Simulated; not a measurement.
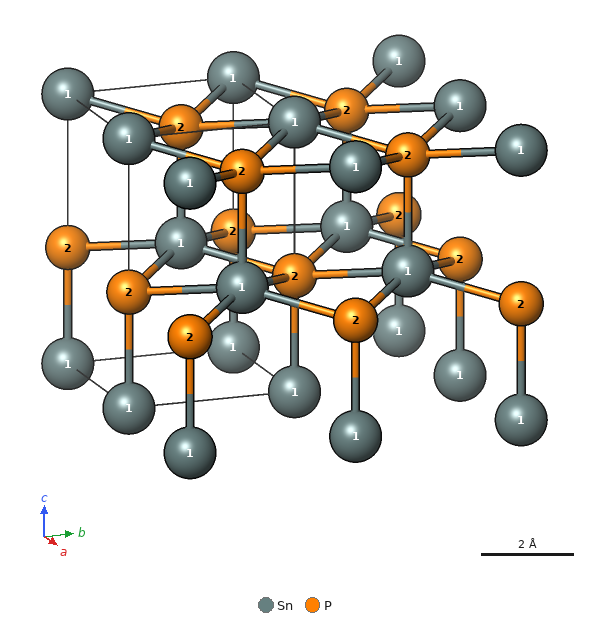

**Figure 1.** The structure as given in the input (ball-and-stick view of the cell 2 times as large as that of the calculation, set on its symmetry axes, repeated 2 × 2 × 1, seen slightly off an axis; atoms are numbered from 1 in the order of the input). An atom can appear more than once, as a periodic image. Near neighbours in the periodic cell (some may lie outside the picture): Sn has 5 P at 2.64 to 2.76 Å; P has 5 Sn at 2.64 to 2.76 Å.

**Run report: SnP, geometry relaxation**

- system: SnP (I4mm, 2 atoms in the cell)
- method: DFT PBE + D3(BJ), scalar-relativistic, plane waves, PAW, no spin polarisation

The structure derives from an entry of the Crystallography Open Database. It belongs to a series of runs on one base structure; here: volume × 1.04. Figures and captions count atoms from 1; the log counts them from 0 in places.

**Input**
```yaml
crystal:
  lattice:
    - [-1.931177895, 1.931177895, 3.0628233284]
    - [1.931177895, -1.931177895, 3.0628233284]
    - [1.931177895, 1.931177895, -3.0628233284]
  atoms:
    - { symbol: Sn, position: [-0.0013142002, -0.0013142002, 0.0] }
    - { symbol: P, position: [0.4293142002, 0.4293142002, 0.0] }
basis:
  ecutwfc: 420
  ecutrho_ratio: 4
kpoints:
  mp_grid: { grid: [8, 8, 8] }
hamiltonian:
  xc: pbe
  dispersion: d3bj
scf:
  occupations: { method: gaussian, width: 0.05 }
output:
  forces: true
  stress: true
  eigenvalues: true
relax:
  f_tol: 0.01
  max_steps: 40
  cell: { stress_tol: 0.1, fix: [volume] }
```

Hardware: 4 threads of Arm Neoverse V2, 24 GiB of memory available, shared host.

Run as:
```bash
dft run input.yaml --threads 4 --pin off --max-ram 8192MiB --backend cpu --events-out ev --progress --plain --runs-dir out
```

**Output**
```
Engine: dft, aarch64-unknown-linux-gnu
Pseudopotentials: kind: paw
Pseudopotential: Sn, paw, valence charge 14, recommended cutoff 420 eV (normal), Sn.paw
Pseudopotential: P, paw, valence charge 5, recommended cutoff 420 eV (normal), P.paw
Functional definition: PBE
  parameter kappa = 0.804
  parameter beta = 0.06672455060314922
  exchange = pbe_x(kappa = kappa, mu = beta*pi^2/3)
  correlation = pbe_c(beta = beta)
Crystal: 2 atoms, lattice volume = 45.691 Å³
Basis set: ecut = 420 eV, 919 PW (Γ), exchange–correlation on 60×60×60 points (8 copies of the dense FFT grid, shifted against one another)
Bands: 14, of which v1, the nominal top of the filled ones, is band 10 counted from 1 (9 counted from 0)
Symmetry: 8 space group operations
Space group: I4mm (ITA 107), of the structure as read, at distance tolerance 3.6e-5 Å
k-points: 59 of 512 (time reversal used)
Non-local potential: Sn, projectors of the file, l = 0: 2, l = 1: 2, l = 2: 2, l = 3: 2
Non-local potential: P, projectors of the file, l = 0: 2, l = 1: 2, l = 2: 2
PAW form: soft (Blöchl's): semilocal exchange-correlation on the pseudo side does not see the compensation charge
PAW one-centre angular grid: Sn, 590 points (default); XC on 64 Gauss nodes
PAW one-centre angular grid: P, 110 points (default); XC on 64 Gauss nodes
Initial density: superposition of atomic densities (neutral atoms: chi_scale 0, normalization atom), corrected by the library's trained network
Initial wavefunctions: pseudopotential atomic-orbital guess
Functional: x = pbe(κ = 0.804, μ = 0.2195149727645171), c = pbe(β = 0.06672455060314922)
SCF iter   1: F=—  HF=-6780.688639 eV  |F-HF|=—  |Δ(HF+E_count)|=         —  Δρ=1.63e-3  dr2=8.92e-4  ethr=1.77e-3  ⟨swp⟩=6.3  Hψ=5261  notcnv=0
preconditioner: auto → none  [insulator: Δε(μ)=0.126 eV  Ē_g=18.256 eV  σ=0.050 eV  W_gap=0.62  n_scr=14 (ndim 8)  ℏωp=23.9 eV  f_vac=0.000  D(μ)=0.55/eV (n_scr^D=0)  ε∞_Penn≈2.7]
SCF iter   2: F=—  HF=-6780.688091 eV  |F-HF|=—  |Δ(HF+E_count)|=   5.49e-4  Δρ=7.97e-4  dr2=2.06e-4  ethr=4.70e-6  ⟨swp⟩=2.5  Hψ=1999  notcnv=0  defer=2
SCF iter   3: F=—  HF=-6780.688082 eV  |F-HF|=—  |Δ(HF+E_count)|=   8.68e-6  Δρ=3.09e-4  dr2=3.35e-5  ethr=1.09e-6  ⟨swp⟩=2.7  Hψ=1329  notcnv=0  defer=2
SCF iter   4: F=—  HF=-6780.688095 eV  |F-HF|=—  |Δ(HF+E_count)|=   1.33e-5  Δρ=9.56e-5  dr2=2.73e-6  ethr=1.76e-7  ⟨swp⟩=2.4  Hψ=1199  notcnv=0  defer=2
iter 5 did not close the SCF: its close was put off for the readings that it lacked (scf_convergence_deferred on its scf_iter line)
SCF iter   5: F=-6780.688094 eV  HF=-6780.688094 eV  |F-HF|=2.08e-8  |Δ(HF+E_count)|=   1.22e-6  Δρ=1.43e-5  dr2=4.61e-8  ethr=1.44e-8  ⟨swp⟩=2.0  Hψ=1352  notcnv=0  defer=2
SCF iter   6: F=-6780.688094 eV  HF=-6780.688094 eV  |F-HF|=2.22e-9  |Δ(HF+E_count)|=   1.75e-9  Δρ=2.79e-6  dr2=3.01e-9  ethr=2.43e-10  ⟨swp⟩=5.2  Hψ=4387  notcnv=0
SCF 1 converged in 6 iterations: F = -6780.688094 eV  dr2 = 3.01e-9
  greatest PAW one-centre occupation: 0.992 electrons in one spin orbital (limit 2), on the Sn atom at site 0 (counted from 0), in its partial waves of l = 2
relax step   1: F+E_penalty+E_count = -6780.68809406 eV  Δ(F+E_penalty+E_count) = +0.000e0 eV  max|allowed force component| = 4.751e-2 eV/Å  Δτ_max = 0.0000 Å  P = -2.537 GPa  Ω = 45.691 Å³  fix = [volume]  reactions: volume -2.537 GPa  (6 SCF iters, dr2 threshold 1.00e-7 eV, accepted)
Basis set: ecut = 420 eV, 895 PW (Γ), exchange–correlation on 60×60×60 points (8 copies of the dense FFT grid, shifted against one another)
Initial density: handed on by an earlier stage of this run
Initial wavefunctions: those handed on with the density
iter 1 solved again at ethr=1.37e-6 eV; its pass at ethr=3.10e-3 eV (dr2=2.60e-4 eV) is discarded
SCF iter   1: F=—  HF=-6780.688443 eV  |F-HF|=—  |Δ(HF+E_count)|=         —  Δρ=8.69e-4  dr2=2.99e-4  ethr=1.37e-6  ⟨swp⟩=3.0  Hψ=6345  notcnv=0
preconditioner: auto → none  [insulator: Δε(μ)=0.137 eV  Ē_g=18.265 eV  σ=0.050 eV  W_gap=0.70  n_scr=14 (ndim 8)  ℏωp=23.9 eV  f_vac=0.000  D(μ)=0.57/eV (n_scr^D=0)  ε∞_Penn≈2.7]
SCF iter   2: F=—  HF=-6780.688367 eV  |F-HF|=—  |Δ(HF+E_count)|=   7.64e-5  Δρ=3.78e-4  dr2=4.92e-5  ethr=1.37e-6  ⟨swp⟩=1.4  Hψ=937  notcnv=0
SCF iter   3: F=—  HF=-6780.688361 eV  |F-HF|=—  |Δ(HF+E_count)|=   5.92e-6  Δρ=4.58e-5  dr2=7.17e-7  ethr=2.59e-7  ⟨swp⟩=2.2  Hψ=1090  notcnv=0
iter 4 did not close the SCF: its close was put off for the readings that it lacked (scf_convergence_deferred on its scf_iter line)
SCF iter   4: F=-6780.688361 eV  HF=-6780.688361 eV  |F-HF|=1.68e-8  |Δ(HF+E_count)|=   1.88e-9  Δρ=1.40e-5  dr2=7.16e-8  ethr=3.77e-9  ⟨swp⟩=2.1  Hψ=1400  notcnv=0
iter 5 did not close the SCF: its close was put off for the readings that it lacked (scf_convergence_deferred on its scf_iter line)
SCF iter   5: F=-6780.688361 eV  HF=-6780.688361 eV  |F-HF|=2.08e-9  |Δ(HF+E_count)|=   4.94e-9  Δρ=2.46e-6  dr2=3.00e-9  ethr=3.77e-10  ⟨swp⟩=2.0  Hψ=1389  notcnv=0
SCF iter   6: F=-6780.688361 eV  HF=-6780.688361 eV  |F-HF|=2.73e-12  |Δ(HF+E_count)|=   1.02e-9  Δρ=6.76e-7  dr2=1.39e-10  ethr=1.58e-11  ⟨swp⟩=3.2  Hψ=3508  notcnv=0
SCF 2 converged in 6 iterations: F = -6780.688361 eV  dr2 = 1.39e-10
relax step   2: F+E_penalty+E_count = -6780.68836097 eV  Δ(F+E_penalty+E_count) = -2.669e-4 eV  max|allowed force component| = 2.799e-2 eV/Å  Δτ_max = 0.0137 Å  P = -2.205 GPa  Ω = 45.691 Å³  energy of the carried Pulay correction = -1.800e-18 eV  fix = [volume]  reactions: volume -2.205 GPa  (6 SCF iters, dr2 threshold 1.41e-7 eV, accepted)
Basis set: ecut = 420 eV, 911 PW (Γ), exchange–correlation on 60×60×60 points (8 copies of the dense FFT grid, shifted against one another)
iter 1 solved again at ethr=2.13e-7 eV; its pass at ethr=3.10e-3 eV (dr2=4.04e-5 eV) is discarded
SCF iter   1: F=—  HF=-6780.688665 eV  |F-HF|=—  |Δ(HF+E_count)|=         —  Δρ=3.64e-4  dr2=5.33e-5  ethr=2.13e-7  ⟨swp⟩=3.2  Hψ=6195  notcnv=0
preconditioner: auto → none  [insulator: Δε(μ)=0.130 eV  Ē_g=18.254 eV  σ=0.050 eV  W_gap=0.66  n_scr=14 (ndim 8)  ℏωp=23.9 eV  f_vac=0.000  D(μ)=0.56/eV (n_scr^D=0)  ε∞_Penn≈2.7]
SCF iter   2: F=—  HF=-6780.688651 eV  |F-HF|=—  |Δ(HF+E_count)|=   1.40e-5  Δρ=1.53e-4  dr2=8.08e-6  ethr=2.13e-7  ⟨swp⟩=2.0  Hψ=1060  notcnv=0
iter 3 did not close the SCF: its close was put off for the readings that it lacked (scf_convergence_deferred on its scf_iter line)
SCF iter   3: F=-6780.688649 eV  HF=-6780.688649 eV  |F-HF|=1.59e-8  |Δ(HF+E_count)|=   1.50e-6  Δρ=1.97e-5  dr2=1.11e-7  ethr=4.25e-8  ⟨swp⟩=2.3  Hψ=1093  notcnv=0
iter 4 did not close the SCF: its close was put off for the readings that it lacked (scf_convergence_deferred on its scf_iter line)
SCF iter   4: F=-6780.688649 eV  HF=-6780.688649 eV  |F-HF|=5.57e-9  |Δ(HF+E_count)|=   8.64e-9  Δρ=5.20e-6  dr2=1.13e-8  ethr=5.83e-10  ⟨swp⟩=2.1  Hψ=1420  notcnv=0
iter 5 did not close the SCF: its close was put off for the readings that it lacked (scf_convergence_deferred on its scf_iter line)
SCF iter   5: F=-6780.688649 eV  HF=-6780.688649 eV  |F-HF|=2.73e-11  |Δ(HF+E_count)|=   1.25e-9  Δρ=6.79e-7  dr2=1.54e-10  ethr=5.96e-11  ⟨swp⟩=2.0  Hψ=1395  notcnv=0
SCF iter   6: F=-6780.688649 eV  HF=-6780.688649 eV  |F-HF|=0.00e0  |Δ(HF+E_count)|=  5.82e-11  Δρ=2.79e-7  dr2=2.19e-11  ethr=1.00e-12  ⟨swp⟩=2.2  Hψ=3266  notcnv=0
SCF 3 converged in 6 iterations: F = -6780.688649 eV  dr2 = 2.19e-11
relax step   3: F+E_penalty+E_count = -6780.68864922 eV  Δ(F+E_penalty+E_count) = -2.883e-4 eV  max|allowed force component| = 1.195e-3 eV/Å  Δτ_max = 0.0056 Å  P = -2.348 GPa  Ω = 45.691 Å³  fix = [volume]  reactions: volume -2.348 GPa  (6 SCF iters, dr2 threshold 1.23e-7 eV, accepted)
Initial wavefunctions: pseudopotential atomic-orbital guess (no wavefunctions were taken with the density)
iter 1 solved again at ethr=5.01e-7 eV; its pass at ethr=3.10e-3 eV (dr2=9.51e-5 eV) is discarded
SCF iter   1: F=—  HF=-6780.688650 eV  |F-HF|=—  |Δ(HF+E_count)|=         —  Δρ=4.97e-6  dr2=2.81e-9  ethr=5.01e-7  ⟨swp⟩=3.1  Hψ=7486  notcnv=0
eigensolver tolerance schedule: the retry pair's looser diagonalisation over-reported the residual by 33905.35 of it (diagonalisation noise at an unbounded share of the residual, at the tolerance the schedule requests for it); recorded, not acted on — ethr = c·dr2/N_el stays at c = 1.0e-1
preconditioner: auto → none  [insulator: Δε(μ)=0.131 eV  Ē_g=18.255 eV  σ=0.050 eV  W_gap=0.66  n_scr=14 (ndim 8)  ℏωp=23.9 eV  f_vac=0.000  D(μ)=0.56/eV (n_scr^D=0)  ε∞_Penn≈2.7]
SCF iter   2: F=—  HF=-6780.688652 eV  |F-HF|=—  |Δ(HF+E_count)|=   1.77e-6  Δρ=2.91e-6  dr2=1.50e-9  ethr=1.48e-11  ⟨swp⟩=3.9  Hψ=2055  notcnv=0
SCF iter   3: F=—  HF=-6780.688652 eV  |F-HF|=—  |Δ(HF+E_count)|=  9.46e-11  Δρ=1.87e-6  dr2=3.87e-10  ethr=7.89e-12  ⟨swp⟩=2.0  Hψ=1155  notcnv=0
SCF iter   4: F=—  HF=-6780.688652 eV  |F-HF|=—  |Δ(HF+E_count)|=   1.03e-9  Δρ=5.73e-7  dr2=8.66e-11  ethr=2.04e-12  ⟨swp⟩=2.0  Hψ=1398  notcnv=0
iter 5 did not close the SCF: its close was put off for the readings that it lacked (scf_convergence_deferred on its scf_iter line)
SCF iter   5: F=-6780.688652 eV  HF=-6780.688652 eV  |F-HF|=2.00e-11  |Δ(HF+E_count)|=  4.64e-11  Δρ=2.63e-7  dr2=1.71e-11  ethr=1.00e-12  ⟨swp⟩=2.0  Hψ=1221  notcnv=0
SCF iter   6: F=-6780.688652 eV  HF=-6780.688652 eV  |F-HF|=7.28e-12  |Δ(HF+E_count)|=  5.46e-12  Δρ=1.30e-7  dr2=3.75e-12  ethr=1.00e-12  ⟨swp⟩=4.2  Hψ=3589  notcnv=0
SCF 4 converged in 6 iterations: F = -6780.688652 eV  dr2 = 3.75e-12
relax step   4: F+E_penalty+E_count = -6780.68865187 eV  Δ(F+E_penalty+E_count) = -2.652e-6 eV  max|allowed force component| = 1.233e-3 eV/Å  Δτ_max = 0.0000 Å  P = -2.348 GPa  Ω = 45.691 Å³  fix = [volume]  reactions: volume -2.348 GPa  stress off target by 2.36e-3 GPa on what of the cell is left free  SCF on the basis re-selected at this cell (its energy is not comparable with the rows above)  (6 SCF iters)
```

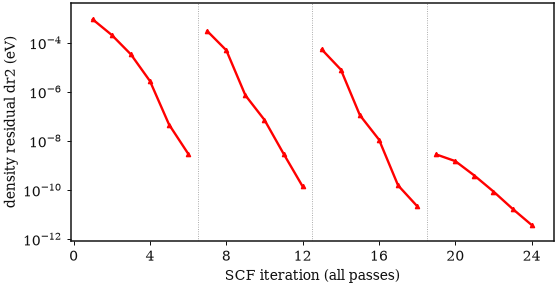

**Figure 2.** Convergence of the self-consistent field: density residual dr2 against the SCF iteration. The dotted lines part the SCF passes of the relaxation: geometry steps, rejected trials and re-solves on a re-selected basis. The passes take 6, 6, 6 and 6 iterations.

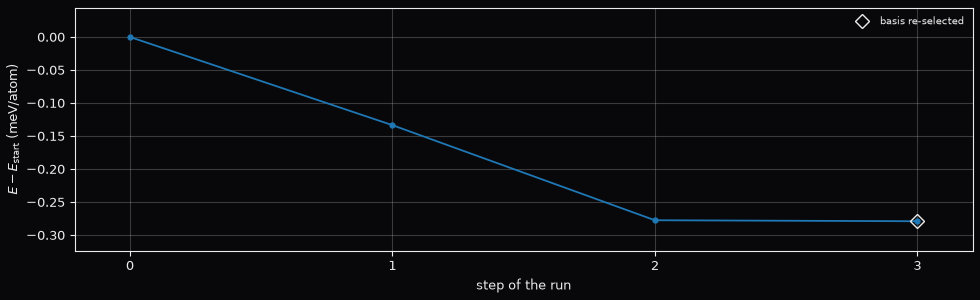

**Figure 3.** Progress of the relaxation, step by step (the first geometry is step 0 here and step 1 in the log). The largest moves relative to the cell, 0.008 Å, are those of Sn1 and P2. By element the largest moves are P 0.008 Å, Sn 0.008 Å. Among the contacts that change: Sn1–P2 2.638 → 2.631 Å. The space group stays I4mm (No. 107). After 2 geometry steps the energy has fallen by 0.3 meV per atom. The largest force component goes from 0.048 to 0.0012 eV/Å. The pressure goes from −2.54 to −2.35 GPa. A last SCF at the same geometry on a re-selected plane-wave basis shifts the energy by next to nothing (0.0 meV per atom). (Atoms are counted from 1 in the order of the input.)

```
basis re-selected at this cell: Δ(F+E_penalty+E_count) = -2.652e-6 eV, ΔP = +0.000 GPa vs the last step (what re-selecting the basis moved, of the pressure what is left beyond the Pulay correction that the steps carried, after the strain that the cell walked since its last selection, with what the two solves' SCF thresholds leave and, on support functions, any second-order correction that the steps lacked; it is no measure of the basis error at this ecutwfc). This SCF's stress stands 2.36e-3 GPa from its target on what of the cell is left free (relax.cell.stress_tol is 1.00e-1 GPa) and its largest allowed force component is 1.23e-3 eV/Å (relax.f_tol is 1.00e-2 eV/Å): within both
SCF converged after 6 iterations
Free energy (F): -6780.688652 eV
Harris-Foulkes:  -6780.688652 eV  (|F-HF|=7.28e-12)
Internal energy: -6780.687955 eV  (E = F + TS)
E sigma→0 (E₀):  -6780.688303 eV
Entropy (-TS):   -0.000697 eV (-0.348 meV/atom)
Fermi energy:    9.598556 eV
--- Per-component energies (eV) ---
  E_band       = -84.119805
  E_kinetic    = 255.712931
  E_local      = -1013.098227  (includes V_loc(G=0)·N_el)
  E_nonlocal   = 1.839938
  E_hartree    = 595.742798
  E_xc         = -443.444906
  E_vxc        = -156.102974  (∫ρ·V_xc dr)
  E_paw        = -4706.435764  (= ΣΔE_a)
  E_vpaw       = -363.957150  (= ΣTr[D̂ρ^β])
  E_aug_tail   = 0.000003  (compensation charges beyond the density's cutoff)
  E_ewald      = -1470.240795
  E_disp       = -0.763933  (pairwise vdW)
  E_smearing   = -0.000697  (= −TS)
  E_closure    = -0.000000  (closes the sum)
  Σ components = -6780.688652   (vs F -6780.688652, Δ=0.00e0)
--- Forces (eV/Å), atoms counted from 1 ---
  atom   1  Sn    -0.00000000     0.00000000     0.00123284
  atom   2  P      0.00000000     0.00000000    -0.00123282
  max |Σ_I F_I| component: 1.14e-8 eV/Å
--- Stress (GPa, compression-positive) ---
       -2.348889      -0.000000      -0.000000
       -0.000000      -2.348889       0.000000
       -0.000000       0.000000      -2.345353
  P = ⅓ Tr σ = -2.3477 GPa (-23.477 kbar)
--- Band table (eV; the first three rows and the last of 59) ---
  k-point 0: bands = ["-12.1183", "-12.1126", "-12.0990", "-12.0899", "-12.0899", "-3.4453", "7.3516", "7.9703", "7.9703", "8.4681", "13.1077", "14.1425", "14.1425", "14.6738"]
  k-point 1: bands = ["-12.1156", "-12.1042", "-12.1041", "-12.0924", "-12.0866", "-3.1676", "5.6080", "7.4745", "8.0227", "10.1321", "12.8067", "13.4072", "13.4686", "15.3716"]
  k-point 2: bands = ["-12.1258", "-12.1034", "-12.0991", "-12.0829", "-12.0786", "-2.3563", "4.2053", "6.5348", "7.0190", "9.2972", "12.3571", "13.3103", "14.0774", "16.5115"]
  k-point 58: bands = ["-12.1493", "-12.1221", "-12.0903", "-12.0618", "-12.0618", "-1.2550", "2.4815", "6.2471", "6.4314", "6.4314", "12.4025", "17.0829", "17.2479", "17.2479"]
--- Relaxed structure (3 steps of the walk, 3 accepted, 1 SCFs on fresh bases) ---
  F+E_penalty+E_count = -6780.68865187 eV   max|allowed force component| = 1.233e-3 eV/Å   (the final SCF, on the basis selected at the relaxed cell)
  cell:  # Å, volume = 45.6906 Å³
    - [-1.9277713566629915, 1.9277713566629915, 3.073657438585853]
    - [1.9277713566629915, -1.9277713566629915, 3.073657438585853]
    - [1.9277713566629915, 1.9277713566629915, -3.073657438585853]
  atoms:
    - { symbol: Sn, position: [7.407346053586084e-6, 7.407346053586084e-6, -2.2647938524400786e-35] }
    - { symbol: P, position: [0.42799259265394646, 0.42799259265394646, -3.054543132251475e-33] }
```

**Trajectory as extended XYZ (Å, eV, eV/Å), 4 frames, from step=1 to step=4**
```
2
Lattice="-1.9312 1.9312 3.0628 1.9312 -1.9312 3.0628 1.9312 1.9312 -3.0628" Properties=species:S:1:pos:R:3:forces:R:3 step=1 energy=-6780.68809 pressure_GPa=-2.54
Sn    0.0000    0.0000   -0.0080    0.0000   0.0000   0.0475
P     0.0000    0.0000    2.6298    0.0000   0.0000  -0.0475
2
Lattice="-1.9249 1.9249 3.0827 1.9249 -1.9249 3.0827 1.9249 1.9249 -3.0827" Properties=species:S:1:pos:R:3:forces:R:3 step=2 energy=-6780.68836 pressure_GPa=-2.20
Sn    0.0000    0.0000    0.0057    0.0000   0.0000  -0.0280
P     0.0000    0.0000    2.6331    0.0000   0.0000   0.0280
2
Lattice="-1.9278 1.9278 3.0737 1.9278 -1.9278 3.0737 1.9278 1.9278 -3.0737" Properties=species:S:1:pos:R:3:forces:R:3 step=3 energy=-6780.68865 pressure_GPa=-2.35
Sn    0.0000    0.0000    0.0000    0.0000   0.0000   0.0012
P     0.0000    0.0000    2.6310    0.0000   0.0000  -0.0012
2
Lattice="-1.9278 1.9278 3.0737 1.9278 -1.9278 3.0737 1.9278 1.9278 -3.0737" Properties=species:S:1:pos:R:3:forces:R:3 step=4 energy=-6780.68865 pressure_GPa=-2.35
Sn    0.0000    0.0000    0.0000    0.0000   0.0000   0.0012
P     0.0000    0.0000    2.6310    0.0000   0.0000  -0.0012
```

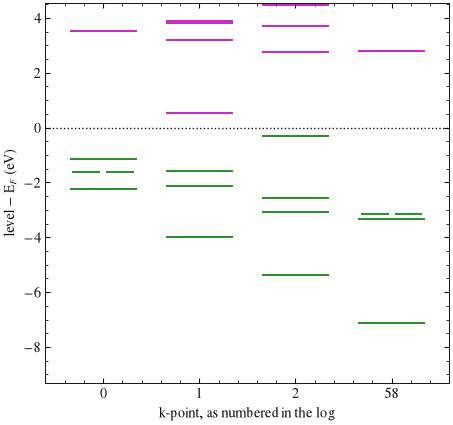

**Figure 4.** Kohn–Sham levels near the Fermi level (dotted) at the few k-points that the log prints; levels within 0.02 eV of each other stand side by side. The system is metallic on the full mesh.

**Key numbers**

```csv
quantity,value
outcome,converged
space group (tolerance 0.01 Å),I4mm (107)
electrons treated,19
free energy,−6780.6887 eV
dispersion energy,−0.7639 eV
Fermi energy,9.599 eV
gap on the k-point mesh,none (metallic)
pressure,−2.35 GPa
final volume,45.69 Å³
largest force (length of the vector) at the end,0.001 eV/Å
final cell,"a = 4.109 Å, b = 4.109 Å, c = 4.109 Å, α = 124.03°, β = 124.03°, γ = 83.14°"
wall time,4 s (CPU time 15 s)
peak memory,0.39 GiB
```
